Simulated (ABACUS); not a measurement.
System: CsCl-type KCl, space group Pm-3m (No. 221), 2 atoms in the cell. The cell is scaled uniformly. Level of theory: PBEsol, PseudoDojo NC SR 0.4.1 PBEsol standard, no spin polarisation, no spin-orbit coupling, 7×7×7 k mesh, 1007 eV cutoff, Fermi-Dirac smearing of 0.05 eV; code ABACUS.

At 28.29 Å³/atom the direct gap is 4.83 eV (Γ).

**How does this gap move from 26.60 Å³/atom to 29.99 Å³/atom?**

Γ falls by 0.50 eV. A straight line against ln V has a slope of −4.1 eV at Γ.

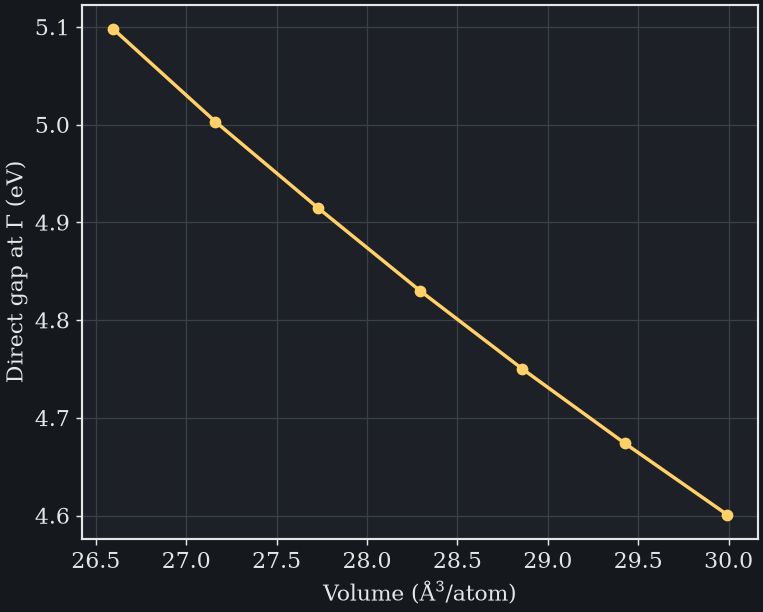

Direct gap at Γ.

| volume | Γ (eV) | pressure (GPa) |
| --- | --- | --- |
| 26.60 Å³/atom | 5.10 | −0.4 |
| 27.16 Å³/atom | 5.00 | −0.8 |
| 27.73 Å³/atom | 4.92 | −1.1 |
| 28.29 Å³/atom | 4.83 | −1.5 |
| 28.86 Å³/atom | 4.75 | −1.7 |
| 29.43 Å³/atom | 4.67 | −2.0 |
| 29.99 Å³/atom | 4.60 | −2.2 |

The smallest gap over all k points computed is 4.90, 4.81, 4.73, 4.64, 4.57, 4.49 and 4.43 eV in turn; it lies up to 0.19 eV under the lowest value plotted. LDA, GGA and most meta-GGA functionals understate gaps. The usual form of KCl is rocksalt. A mesh with an odd division misses points of the zone boundary, where a smaller gap can lie.

Wall-clock times with 2 atoms in the input: PBEsol single point, 3.4 s on 4 MPI ranks of Intel Xeon 6975P-C (Granite Rapids); PBEsol equation of state (6 runs), 3.9 to 5.1 s each on 4 MPI ranks of Intel Xeon Platinum 8488C (Sapphire Rapids). Each time covers all that its run computed. The hosts were shared with other jobs, which can slow a run.
